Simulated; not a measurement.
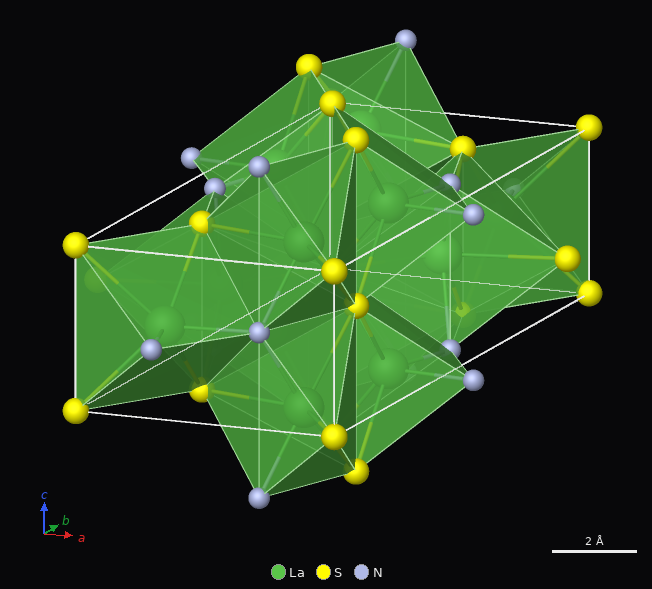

Shown here is a polyhedral view of the crystal, taken slightly off an axis. Atoms at the boundary of the conventional unit cell (the box) are drawn once for each face, edge or corner they touch. A few atoms beyond the faces are included.

La4S3N2, space group Pnnm (No. 58), a = 6.723 Å, b = 15.664 Å, c = 4.086 Å, α = 90.00°, β = 90.00°, γ = 90.00°. The structure was taken from a structure listed in the Materials Project. Earlier steps of the study may have refined or changed the cell and positions. The program was used for an electronic-structure calculation on it.

This one geometry was computed with an electronic-structure code (DFT, plane waves, PAW) at five levels of theory: PBE, r2SCAN, PBE with spin-orbit coupling, PBE0 and HSE06. It was relaxed beforehand with r2SCAN.

**How does the band gap change with the level of theory?**

PBE with spin-orbit coupling: a gap of 1.16 eV, indirect; PBE: a gap of 1.18 eV, indirect; r2SCAN: a gap of 1.42 eV, indirect; HSE06: a gap of 1.95 eV, indirect; PBE0: a gap of 2.65 eV, indirect.

**Collect the results in a table.**

| level | cutoff (eV) | k-mesh of the run's cell | gap (eV) | pressure (GPa) |
| --- | --- | --- | --- | --- |
| PBE | 420 | 4×2×6 | 1.18 | 0.1 |
| r2SCAN | 500 | 4×2×6 | 1.42 | 0.0 |
| PBE with spin-orbit coupling | 420 | 4×2×6 | 1.16 | 0.0 |
| PBE0 | 420 | 2×2×4 | 2.65 | -0.8 |
| HSE06 | 420 | 2×2×4 | 1.95 | -0.9 |

Gaps are taken on the k-mesh, the band path or extra points of each run.

Time and hardware: 5 timed runs behind this (inputs of 18 atoms) took 5.2 s to 2.5 min of wall time each (median 18 s), on one NVIDIA H100 GPU, with 4 threads of AMD EPYC 7R13 (Zen 3). Among them: PBE band structure, 5.2 s; r2SCAN single point, 7.2 s; HSE06 single point, 2.4 min; PBE0 single point, 2.5 min. This isn't a like-for-like benchmark. The hosts were shared, so the times are rough. The program was a development build.
